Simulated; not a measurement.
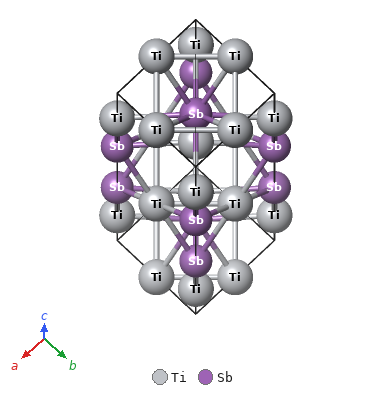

The image is a ball-and-stick drawing of a crystal, viewed along [111]. One conventional unit cell is framed, with atoms on its boundary repeated.

Cell parameters: a = 3.92 Å, b = 3.92 Å, c = 14.74 Å, α = 90.00°, β = 90.00°, γ = 90.00°.

The composition is Ti2Sb.

> Identify the Bravais lattice.

Body-centred tetragonal.

> What is Sb bonded to?

Nine Ti at about 2.8 Å. Some metal-metal contacts may not be counted.

> What is the topology of the bonding, in broad terms?

The bonds build a three-dimensional framework.

Its origin is a structure listed in the Materials Project. Earlier steps of the study may have refined or changed the cell and positions. The program was used for an electronic-structure calculation on it.

Cost: the PBE single point behind this (6 atoms in its input) needed 16 s on one thread of Intel Xeon Platinum 8259CL (Skylake/Cascade Lake), with a peak memory of 0.5 GiB. The host was shared with other jobs. The program was a development build.
